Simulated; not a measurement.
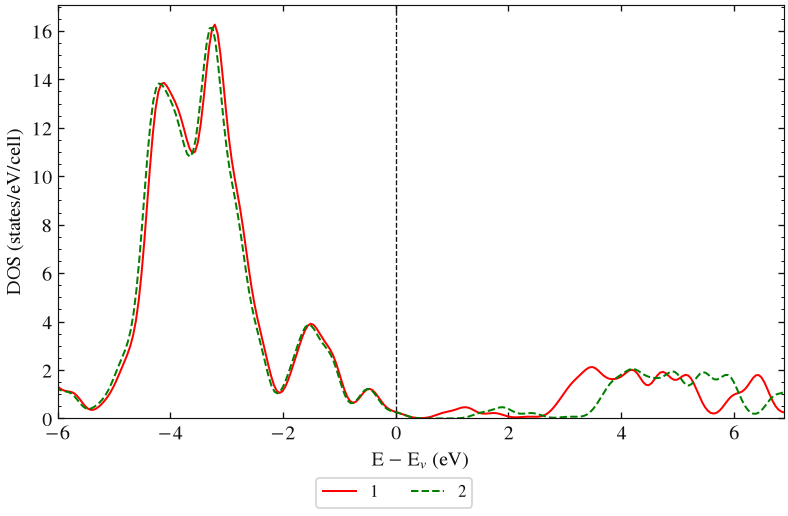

Total densities of states of Cu₃N, space group Pm-3m (No. 221), 4 atoms in the cell, by two methods on the same cell. The curves are built from the levels of the k mesh with Gaussians 0.4 eV wide, which also blur the band edges. Each is counted from its own valence-band top.

> Which curve is which? The methods: HSE06, PBE0.

1 is HSE06; 2 is PBE0. HSE06 gives a gap of 0.88 eV and PBE0 gives a gap of 1.54 eV.

Settings. HSE06: DFT, HSE06, plane waves, PAW, no spin polarisation, 4×4×4 k mesh, 420 eV cutoff, Fermi-Dirac smearing of 0.02 eV. PBE0: DFT, PBE0, plane waves, PAW, no spin polarisation, 4×4×4 k mesh, 420 eV cutoff.

Wall-clock times with 4 atoms in the input: PBE0 single point, 45 s; HSE06 single point, 45 s. They ran on 2 threads (processor not recorded). The times give a sense of scale, and aren't a controlled comparison. The program was a development build.
